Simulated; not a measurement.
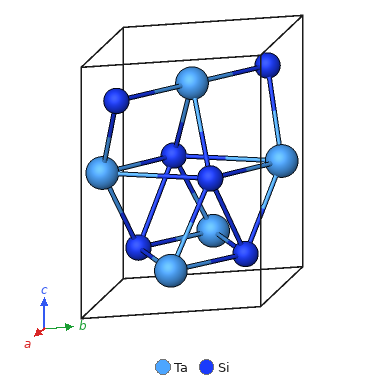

System: TaSi₂, space group P6_222 (No. 180). The picture shows the cell.

Starting cell:
```yaml
crystal:
  lattice:
    - [4.80510, 0.00000, 0.00000]
    - [-2.40255, 4.16134, 0.00000]
    - [0.00000, 0.00000, 6.59887]
  atoms:
    - { symbol: Ta, position: [0.50000, 0.00000, 0.50000] }
    - { symbol: Ta, position: [0.50000, 0.50000, 0.83333] }
    - { symbol: Ta, position: [0.00000, 0.50000, 0.16667] }
    - { symbol: Si, position: [0.15892, 0.31784, 0.50000] }
    - { symbol: Si, position: [0.84108, 0.15892, 0.83333] }
    - { symbol: Si, position: [0.68216, 0.84108, 0.16667] }
    - { symbol: Si, position: [0.84108, 0.68216, 0.50000] }
    - { symbol: Si, position: [0.15892, 0.84108, 0.83333] }
    - { symbol: Si, position: [0.31784, 0.15892, 0.16667] }
```

Computed with an electronic-structure code: one atom of a crystal moved along a line, all else fixed, by plane-wave density functional theory with PAW datasets, free energies less that of the undisturbed cell, pressure positive in compression; scalar-relativistic. Level: PBE, no spin polarisation.

- wave cutoff: 420 eV
- k mesh: 9×9×6
- occupations: Gaussian
- smearing width: 0.15 eV
- k shift: (0, 0, 0) (mesh steps)
- start: relaxed
- moved atom: 4
- direction: (0, 1, 0) (Cartesian unit vector)

Predict the energy change, force along the direction (sum over moved atoms) and pressure against displacement. The displacement takes the values −0.10, −0.08, −0.06, −0.04, −0.02, 0.00, 0.04, 0.06, 0.08, 0.10 Å.

The energy rises on both sides of the starting structure, which is therefore the lowest of these points. The energy change is 0.0401 eV/cell at displacement −0.10 Å and 0.0372 eV/cell at 0.10 Å; the lowest computed point is at displacement 0.00 Å (0.0000 eV/cell), in a single well. The force along the direction (sum over moved atoms) falls from 0.80 eV/Å at displacement −0.10 Å to −0.75 eV/Å at 0.10 Å, and changes sign near 0.00 Å. The pressure goes from 0.130 GPa at displacement −0.10 Å to 0.167 GPa at 0.10 Å, not monotonically, with a low of 0.021 GPa at 0.00 Å.

```tsv
displacement (Å)	energy change (eV/cell)	force along the direction (sum over moved atoms) (eV/Å)	pressure (GPa)
-0.10	0.0401	0.80	0.130
-0.08	0.0257	0.64	0.088
-0.06	0.0146	0.48	0.055
-0.04	0.0066	0.32	0.034
-0.02	0.0017	0.16	0.022
0.00	0.0000	0.01	0.021
0.04	0.0057	-0.30	0.049
0.06	0.0132	-0.45	0.078
0.08	0.0237	-0.60	0.118
0.10	0.0372	-0.75	0.167
```

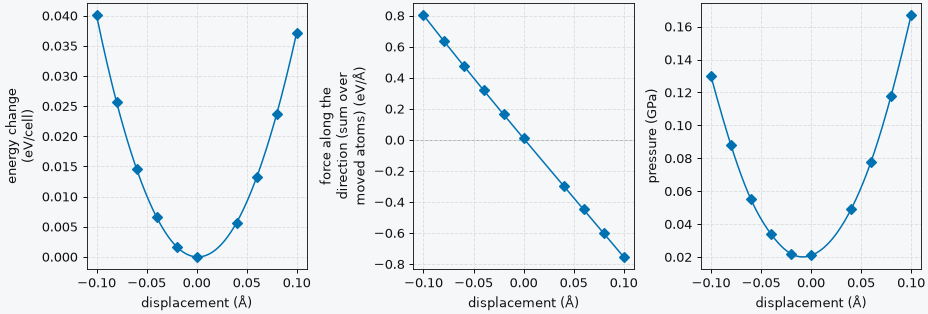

Cost: 10 of the runs behind this (PBE single point; inputs of 9 atoms) took 17 to 39 s of wall time each (median 21 s), on 2 threads of Intel Xeon at 2.5 GHz (Skylake/Cascade Lake), where recorded. Launch command of the longest: `dft run input.yaml --threads 2 --pin off --max-ram 5120MiB --backend cpu --events-out ev --progress --plain --runs-dir out`. Some hosts were shared with other jobs. The program was a development build.
